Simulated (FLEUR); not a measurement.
# BP: 5 runs along one coordinate

System: BP (2 atoms in the cell).
Method: Kohn-Sham DFT of a periodic cell, revPBE, all-electron, no spin polarisation (FLEUR MaX-R8.1 (later development tree)).

The 5 runs differ only in the geometry, by an even scaling of the cell at fixed fractional positions. The structure derives from an entry of the Crystallography Open Database.

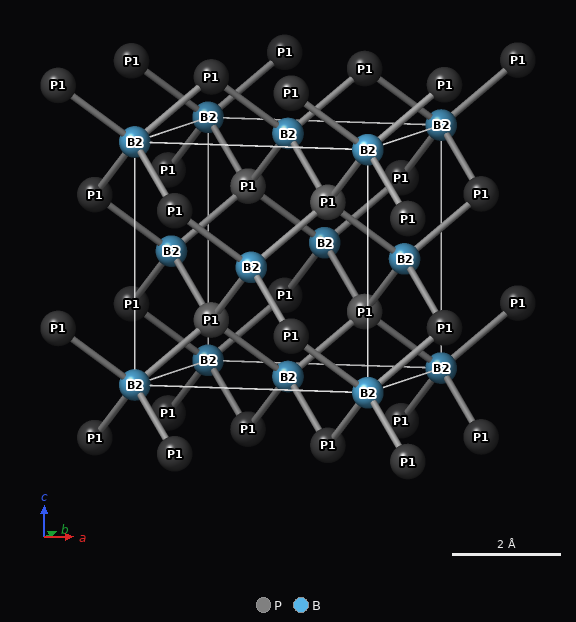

Figure 1. The structure of run 3 (ball-and-stick view of the cell 4 times as large as that of the calculation, set on its symmetry axes, seen slightly off an axis; neighbours outside the cell are drawn fainter; atoms are numbered from 1 in the order of the input).

**Input of run 3**
```
<?xml version="1.0" encoding="UTF-8" standalone="no"?>
<fleurInput fleurInputVersion="0.39">
   <comment>
      BP                                                                                                  
   </comment>
   <calculationSetup>
      <cutoffs Kmax="4.64" Gmax="14.4" GmaxXC="14.4" numbands="0"/>
      <scfLoop itmax="60" minDistance="0.00001" maxIterBroyd="15" imix="Anderson" alpha="0.05" precondParam="0.0" spinf="2.0" sdNocoIR="T"/>
      <coreElectrons ctail="T" frcor="F" kcrel="0" coretail_lmax="0"/>
      <xcFunctional name="rpbe" relativisticCorrections="F"/>
      <magnetism jspins="1"/>
      <soc l_soc="F" theta="0.0" phi="0.0" spav="F"/>
      <expertModes spex="0" secvar="F"/>
      <geometryOptimization l_f="F" forcealpha="1.0" forcemix="BFGS" epsdisp="0.00001" epsforce="0.00001"/>
      <ldaU l_linMix="F" mixParam="0.05" spinf="1.0"/>
   </calculationSetup>
   <cell>
      <bzIntegration valenceElectrons="14.0" mode="hist" fermiSmearingEnergy="0.00183747">
         <kPointListSelection listName="default-1"/>
         <!-- k-points included here -->
         <xi:include xmlns:xi="http://www.w3.org/2001/XInclude" href="kpts.xml"> </xi:include>
      </bzIntegration>
      <!-- symmetry operations included here -->
      <xi:include xmlns:xi="http://www.w3.org/2001/XInclude" href="sym.xml"> </xi:include>
      <bulkLattice scale="1.0000000000">
         <bravaisMatrix>
            <row-1>    0.0000000000000000     4.2877885767174000     4.2877885767174000</row-1>
            <row-2>    4.2877885767174000     0.0000000000000000     4.2877885767174000</row-2>
            <row-3>    4.2877885767174000     4.2877885767174000     0.0000000000000000</row-3>
         </bravaisMatrix>
      </bulkLattice>
   </cell>
   <atomSpecies>
      <species name="Phosphorous (P)" element="P" atomicNumber="15">
         <mtSphere radius="1.79" gridPoints="609" logIncrement="0.019"/>
         <atomicCutoffs lmax="8" lnonsphr="6"/>
         <electronConfig flipSpins="F">
            <coreConfig>(1s1/2) (2s1/2)</coreConfig>
            <valenceConfig>(2p1/2) (2p3/2) (3s1/2) (3p1/2) (3p3/2)</valenceConfig>
            <stateOccupation state="(3p1/2)" spinUp="0.500000" spinDown="0.500000"/>
            <stateOccupation state="(3p3/2)" spinUp="1.000000" spinDown="1.000000"/>
         </electronConfig>
         <energyParameters s="3" p="3" d="3" f="4"/>
         <lo type="SCLO" l="1" n="2" eDeriv="0"/>
         <lo type="SCLO" l="0" n="3" eDeriv="2"/>
         <lo type="SCLO" l="2" n="3" eDeriv="2"/>
         <lo type="SCLO" l="3" n="4" eDeriv="2"/>
      </species>
      <species name="Boron (B)" element="B" atomicNumber="5">
         <mtSphere radius="1.55" gridPoints="529" logIncrement="0.019"/>
         <atomicCutoffs lmax="8" lnonsphr="6"/>
         <electronConfig flipSpins="F">
            <coreConfig>(1s1/2)</coreConfig>
            <valenceConfig>(2s1/2) (2p1/2) (2p3/2)</valenceConfig>
            <stateOccupation state="(2p1/2)" spinUp="0.166667" spinDown="0.166667"/>
            <stateOccupation state="(2p3/2)" spinUp="0.333333" spinDown="0.333333"/>
         </electronConfig>
         <energyParameters s="2" p="2" d="3" f="4"/>
         <lo type="SCLO" l="0" n="2" eDeriv="2"/>
         <lo type="SCLO" l="1" n="2" eDeriv="2"/>
         <lo type="SCLO" l="2" n="3" eDeriv="2"/>
      </species>
   </atomSpecies>
   <atomGroups>
      <atomGroup species="Phosphorous (P)">
         <relPos label="                   1">-1.000/4.000 -1.000/4.000 -1.000/4.000</relPos>
         <force calculate="T" relaxXYZ="TTT"/>
      </atomGroup>
      <atomGroup species="Boron (B)">
         <relPos label="                   2">.0000000000 .0000000000 .0000000000</relPos>
         <force calculate="T" relaxXYZ="TTT"/>
      </atomGroup>
   </atomGroups>
   <output dos="F" band="F" slice="F">
      <checks vchk="F" cdinf="F"/>
      <bandDOS minEnergy="-.5*Htr" maxEnergy="0.5*Htr" sigma="0.015" storeEVData="T"/>
      <vacuumDOS vacdos="F" integ="F" star="F" nstars="0" locx1="0.0" locy1="0.0" locx2="0.0" locy2="0.0" nstm="0" tworkf="0.0"/>
      <unfoldingBand unfoldBand="F" supercellX="1" supercellY="1" supercellZ="1"/>
      <plotting iplot="0" polar="F">
         <plot TwoD="T" vec1="  1.0  0.0  0.0" vec2="  0.0  1.0  0.0" vec3="  0.0  0.0  1.0" zero="  0.0  0.0  0.0" file="plot"/>
      </plotting>
      <chargeDensitySlicing numkpt="0" minEigenval="0.0" maxEigenval="0.0" nnne="0" pallst="F"/>
      <specialOutput eonly="F"/>
      <moessbauerParams electricFieldGradient="T" isomerShift="T" coreHyperfine="T" valenceHyperfine="T"/>
      <magneticCircularDichroism mcd="F" energyLo="-10.0" energyUp="0.0"/>
   </output>
  <!-- We include the file relax.xml here to enable relaxations (see documentation) -->
  <xi:include xmlns:xi="http://www.w3.org/2001/XInclude" href="relax.xml"> <xi:fallback/> </xi:include>
</fleurInput>
```

Command:
```bash
inpgen -f crystal.txt -profile fastHighL; fleur_MPI
```

Lattice vectors (Å) and fractional positions of run 3:
```
   0.000000    2.269000    2.269000
   2.269000    0.000000    2.269000
   2.269000    2.269000    0.000000
P   0.750000  0.750000  0.750000
B   0.000000  0.000000  0.000000
```

Run 4 has the same physical settings and fractional positions; its lattice vectors (Å) are:
```
   0.000000    2.298859    2.298859
   2.298859    0.000000    2.298859
   2.298859    2.298859    0.000000
```

**Results, with one run withheld**

| run | volume per atom (Å³) | free energy per atom, from the lowest run given (meV) | gap on the mesh (eV) |
| --- | --- | --- | --- |
| 1 | 10.981 | 38.78 | 1.17 |
| 2 | 11.214 | 20.03 | 1.20 |
| 3 | 11.682 | 0.00 | 1.26 |
| 4 | 12.149 | ? | ? |
| 5 | 12.383 | 5.99 | 1.34 |

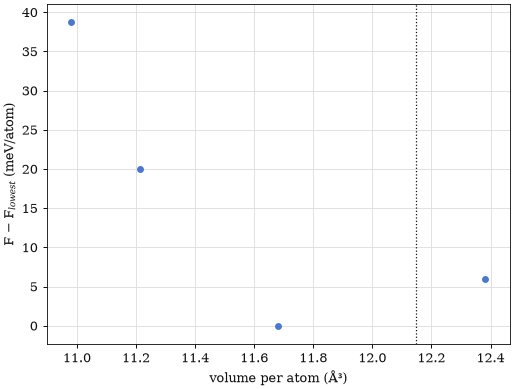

Figure 2. Free energy per atom of the runs given; the dotted line marks run 4.

Fit the runs given and predict run 4.

A quadratic polynomial in V^(−2/3) (the Birch–Murnaghan form), fitted to the 4 runs given, misses them by at most 0.02 meV per atom. With x = V^(−2/3) − 0.19577 Å⁻², it reads F = 3.6373 + 2921.4 x + 3.563e+05 x² (meV per atom). At run 4 it gives −0.22 meV per atom, and the run itself gives −0.27. The fit has its minimum at 11.917 Å³ per atom, where V d²F/dV² gives 156 GPa: the bulk modulus at this level, since symmetry fixes the shape and the positions. The gap on the mesh goes, without turning, from 1.17 eV in run 1 to 1.34 eV in run 5; run 4 has 1.32 eV. These are gaps of this functional on this mesh, which can miss the band edges; they aren't the measured gap.

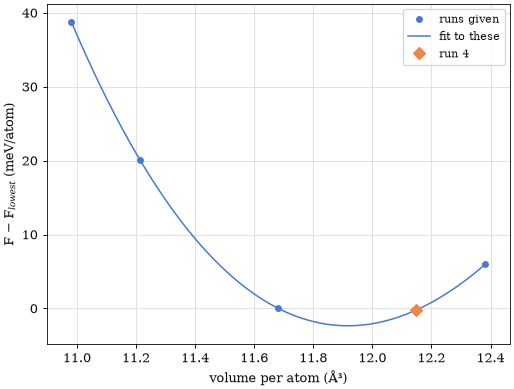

Figure 3. The fit and the withheld run.

**End of the output (run 4)**
```
[...]

 Iteration:     7   Distance:       0.13129187 me/bohr^3
Nuclear radius smaller than smallest radial mesh point for atom type 2 -- skipping its core isomer shift
Nuclear radius smaller than smallest radial mesh point for atom type 2 -- skipping its isomer shift

 Iteration:     8   Distance:       0.03096551 me/bohr^3
Nuclear radius smaller than smallest radial mesh point for atom type 2 -- skipping its core isomer shift
Nuclear radius smaller than smallest radial mesh point for atom type 2 -- skipping its isomer shift

 Iteration:     9   Distance:       0.01276166 me/bohr^3
Nuclear radius smaller than smallest radial mesh point for atom type 2 -- skipping its core isomer shift
Nuclear radius smaller than smallest radial mesh point for atom type 2 -- skipping its isomer shift

 Iteration:    10   Distance:       0.00325231 me/bohr^3
Nuclear radius smaller than smallest radial mesh point for atom type 2 -- skipping its core isomer shift
Nuclear radius smaller than smallest radial mesh point for atom type 2 -- skipping its isomer shift

 Iteration:    11   Distance:       0.00210671 me/bohr^3
Nuclear radius smaller than smallest radial mesh point for atom type 2 -- skipping its core isomer shift
Nuclear radius smaller than smallest radial mesh point for atom type 2 -- skipping its isomer shift

 Iteration:    12   Distance:       0.00021876 me/bohr^3
Nuclear radius smaller than smallest radial mesh point for atom type 2 -- skipping its core isomer shift
Nuclear radius smaller than smallest radial mesh point for atom type 2 -- skipping its isomer shift

 Iteration:    13   Distance:       0.00001162 me/bohr^3
Nuclear radius smaller than smallest radial mesh point for atom type 2 -- skipping its core isomer shift
Nuclear radius smaller than smallest radial mesh point for atom type 2 -- skipping its isomer shift

 Iteration:    14   Distance:       0.00000931 me/bohr^3

 ********************************************************************
 Run finished successfully
 Stop message:
   all done
 ********************************************************************
```

Run times: 5 timed runs behind this (revPBE equation of state; inputs of 2 atoms) needed 38 to 49 s of wall time each (median 43 s), on one thread of Intel Xeon Platinum 8175M (Skylake/Cascade Lake). The hosts were shared, so the times are rough.
